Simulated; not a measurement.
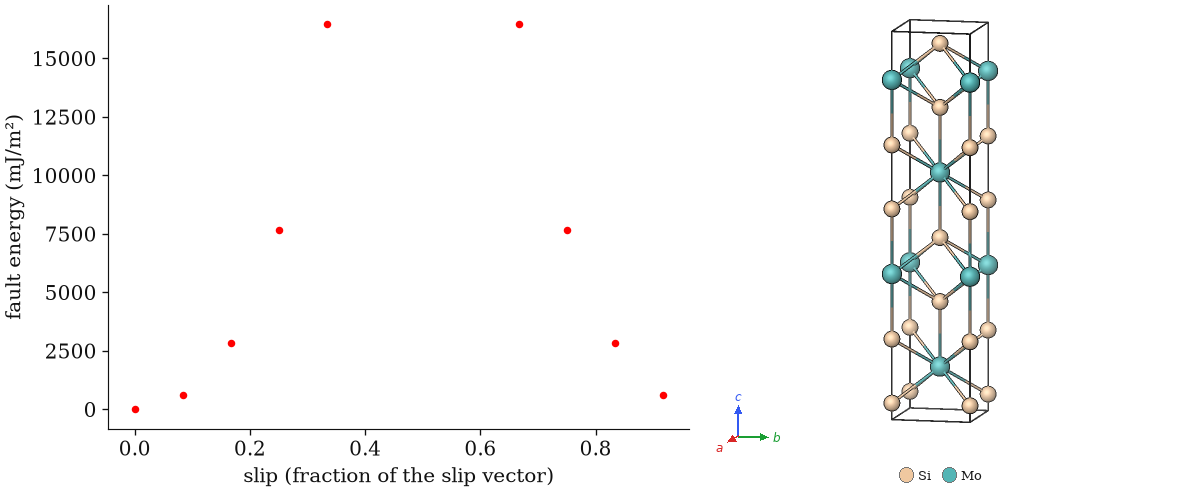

The figure shows the fault energy against slip for Si₂Mo, space group I4/mmm (No. 139). The cell is drawn beside the plot.

Structure:
```xyz
12
Lattice="-3.2168 0.0000 0.0000 0.0000 -3.2168 0.0000 0.0000 0.0000 15.7460" Properties=species:S:1:pos:R:3 pbc="T T T"
Si   -1.6084   -1.6084    4.6065
Si   -3.2168   -3.2168    0.6700
Si   -1.6084   -1.6084   12.4795
Si   -3.2168   -3.2168    8.5430
Si   -1.6084   -1.6084    7.2030
Si   -3.2168   -3.2168    3.2665
Si   -1.6084   -1.6084   15.0761
Si   -3.2168   -3.2168   11.1395
Mo    0.0000    0.0000    5.9048
Mo   -1.6084   -1.6084    1.9683
Mo    0.0000    0.0000   13.7778
Mo   -1.6084   -1.6084    9.8413
```

Calculation: rigid slide of a crystal across a plane by tilting cell vector c, one fault a cell, unrelaxed, by plane-wave density functional theory with PAW datasets, free energies less that of the undisturbed cell; scalar-relativistic. Level: PBE, no spin polarisation.

```json
{"setting": "wave cutoff", "value": "420 eV"}
{"setting": "k mesh", "value": "14×14×3"}
{"setting": "occupations", "value": "Gaussian"}
{"setting": "smearing width", "value": "0.15 eV"}
{"setting": "k shift", "value": "(0, 0, 0) (mesh steps)"}
{"setting": "start", "value": "relaxed"}
{"setting": "height of the cut", "value": "0 (fraction of cell vector c)"}
{"setting": "slip vector", "value": "(1, -1) (multiples of cell vectors a and b)"}
```

The points at slip 0.6667, 0.75, 0.8333 and 0.9167 follow from computed ones by symmetry.

From this curve and the settings, what does the calculation give for the shear traction at the same points?

The shear traction goes from 0 GPa at slip 0.0000 to −34 GPa at 0.9167, not monotonically, with a high of 289 GPa at 0.3333 and a low of −289 GPa at 0.6667.

```json
{"slip (fraction of the slip vector)": "0.0000", "shear traction (GPa)": "0"}
{"slip (fraction of the slip vector)": "0.0833", "shear traction (GPa)": "34"}
{"slip (fraction of the slip vector)": "0.1667", "shear traction (GPa)": "89"}
{"slip (fraction of the slip vector)": "0.2500", "shear traction (GPa)": "171"}
{"slip (fraction of the slip vector)": "0.3333", "shear traction (GPa)": "289"}
{"slip (fraction of the slip vector)": "0.6667", "shear traction (GPa)": "-289"}
{"slip (fraction of the slip vector)": "0.7500", "shear traction (GPa)": "-171"}
{"slip (fraction of the slip vector)": "0.8333", "shear traction (GPa)": "-89"}
{"slip (fraction of the slip vector)": "0.9167", "shear traction (GPa)": "-34"}
```

Note: atoms far too close at some points of the scan.

Timing: 5 of the runs behind this (PBE single point; inputs of 12 atoms) took 11 to 59 s of wall time each (median 40 s), on 2 threads of virtual AMD Turin (Zen 5). Launch command: `dft run input.yaml --threads 2 --pin off --max-ram 5120MiB --backend cpu --events-out ev --progress --plain --runs-dir out`. The hosts were shared, and the program was a development build.
